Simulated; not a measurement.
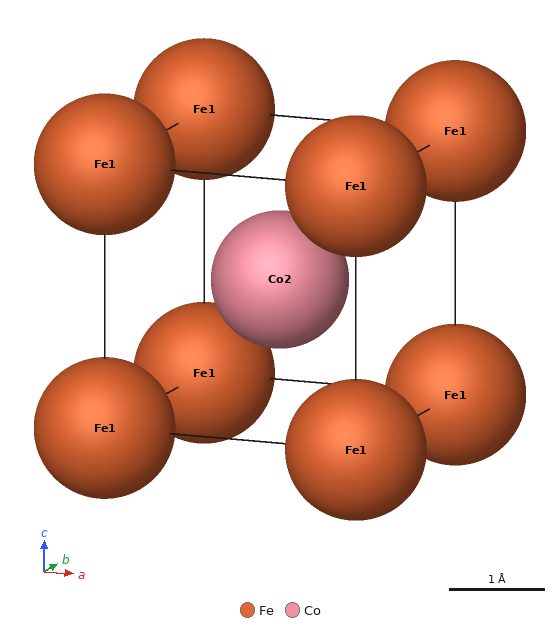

This is a crystal of FeCo (set up in Pm-3m). The picture is a spheres-only view of the cell of the calculation, seen slightly off an axis.

All numbers below come from DFT PBE, scalar-relativistic, plane waves, PAW. (plane-wave cutoff 420 eV; k-point mesh 14 × 14 × 14; occupations gaussian; smearing width 0.1 eV; collinear spin)

Change: Biaxial strain in the a–b plane, −2.0 %, is applied. The c axis and the atoms are relaxed.

Question: Predict the response.

Answer: The drawn cell changes as follows: a = b 2.845 → 2.788 Å (−2.0 %), c 2.845 → 2.918 Å (+2.6 %); the volume changes by −1.5 %. No atom moves by more than 0.005 Å relative to the cell. Near-neighbour distances before and after: Fe–Fe 2.845 → 2.788 to 2.918 Å, Co–Co 2.845 → 2.788 to 2.918 Å, Co–Fe 2.464 → 2.453 Å. The space group (tolerance 0.01 Å) goes from Pm-3m (No. 221) to P4/mmm (No. 123). Energy change: +7.1 meV per atom. The pressure goes from 0.0 to 3.2 GPa. The principal stresses (compression positive) are 0.0 GPa along c and 4.9 GPa across it. The absolute magnetisation per cell goes from 4.80 to 4.78 μB (net moment 4.54 and 4.52 μB). Both are metals.

The changed structure in the same view:

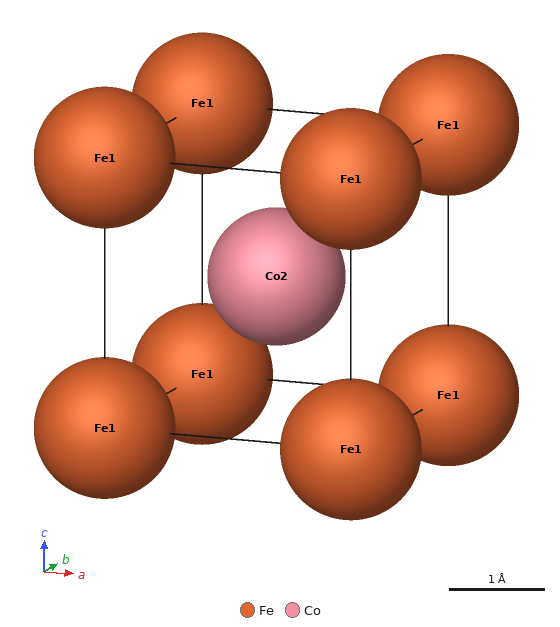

Wall time of the runs with 2 atoms in the input, where recorded: PBE single point, 21 s; PBE cell relaxation, 3 min. They ran on one thread (processor not recorded). The times give a sense of scale, and aren't a controlled comparison. The program was a development build.
